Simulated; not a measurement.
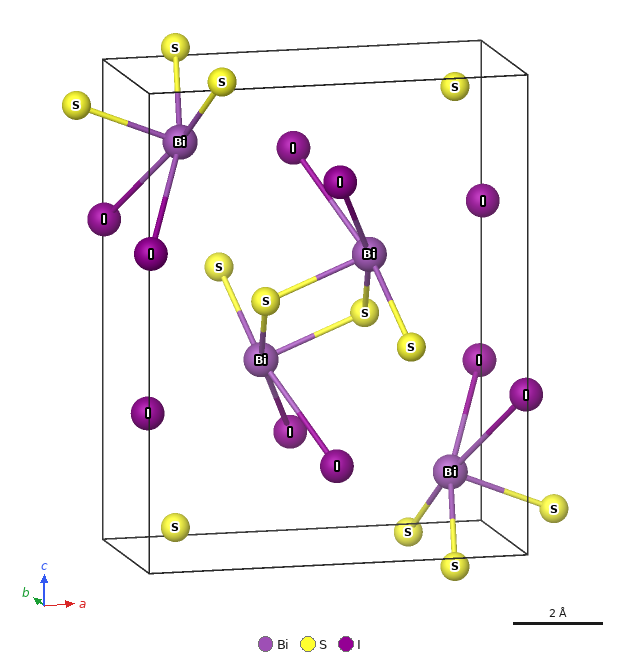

An orthographic ball-and-stick view of the structure, slightly off an axis. The conventional unit cell is drawn as a box. Some neighbours outside the box are added.

The box has a = 8.85 Å, b = 4.21 Å, c = 11.07 Å, α = 90.00°, β = 90.00°, γ = 90.00°.

Bonds are drawn for Bi–I up to 3.73 Å, Bi–S up to 3.29 Å (cut-off distances).

The composition is BiSI.

### Assign the space group.

Pnma (No. 62), with Bi on 4c, S on 4c and I on 4c.

### To which atoms is each Bi bonded?

Each Bi has three S and two I in a distorted square pyramidal arrangement (about 2.6 to 2.8 Å to S, 3.2 Å to I).

### Does the bonding give isolated units, chains, sheets or a framework?

The bonds build BiSI chains along [010].

Origin of the cell: a structure as deposited in the Crystallography Open Database. The geometry comes from a coarse first relaxation with DFT PBE, scalar-relativistic, plane waves, PAW.

The PBE cell relaxation behind this (12 atoms in its input) took 95 s of wall time on one thread of Intel Xeon 6975P-C (Granite Rapids), with a peak memory of 0.88 GiB. The host was shared, so the time is rough. The program was a development build.
